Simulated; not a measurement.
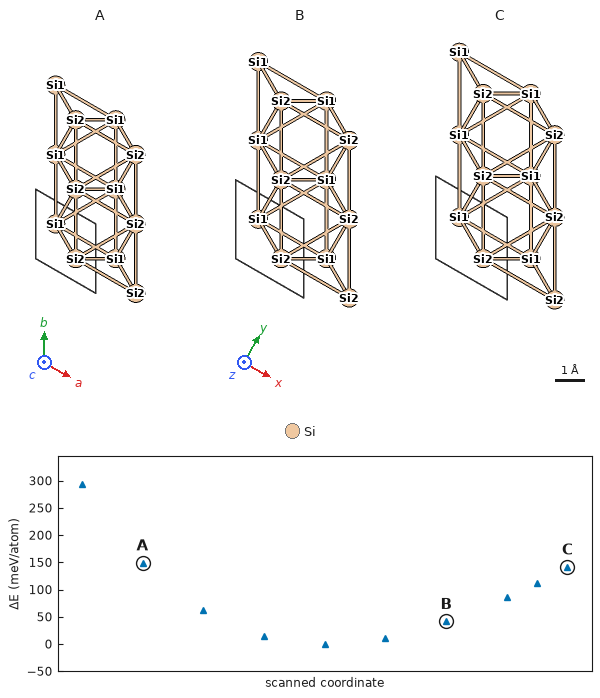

A scan of crystalline Si (P6_3/mmc) along one coordinate. x, y and z are the Cartesian axes of the input. A ball-and-stick model of the cell of the calculation, repeated 2 × 3 × 2 with one cell outlined, seen along the c axis.

These are results of an electronic-structure code, DFT PBE+D3(BJ), scalar-relativistic, plane waves, PAW, not measurements. Settings: plane-wave cutoff 420 eV; k-point mesh 24 × 24 × 14; occupations gaussian; smearing width 0.15 eV; no spin polarisation. Energies (free energies at the smearing named) are counted from the relaxed crystal.

What is being scanned?

Answer. The cell is strained equally along x and y, with the atoms kept at their fractional coordinates. In the frames the strain is −0.075 (A), 0.05 (B), 0.10 (C). The lowest computed point lies at the strain 0.00 (0.0 meV/atom). The end points stand at 294.9 meV/atom (−0.10) and 141.7 meV/atom (0.10). The distortion keeps the space group P6_3/mmc. At the strain −0.10 the cell of the drawing goes a 2.637 → 2.373 Å, b 2.637 → 2.373 Å.

Cost: 10 of the runs behind this (PBE+D3(BJ) single point; inputs of 2 atoms) took 4 to 6.9 s of wall time each (median 4.9 s), on one thread of Intel Xeon at 2.7 GHz. The hosts were shared, and the program was a development build.
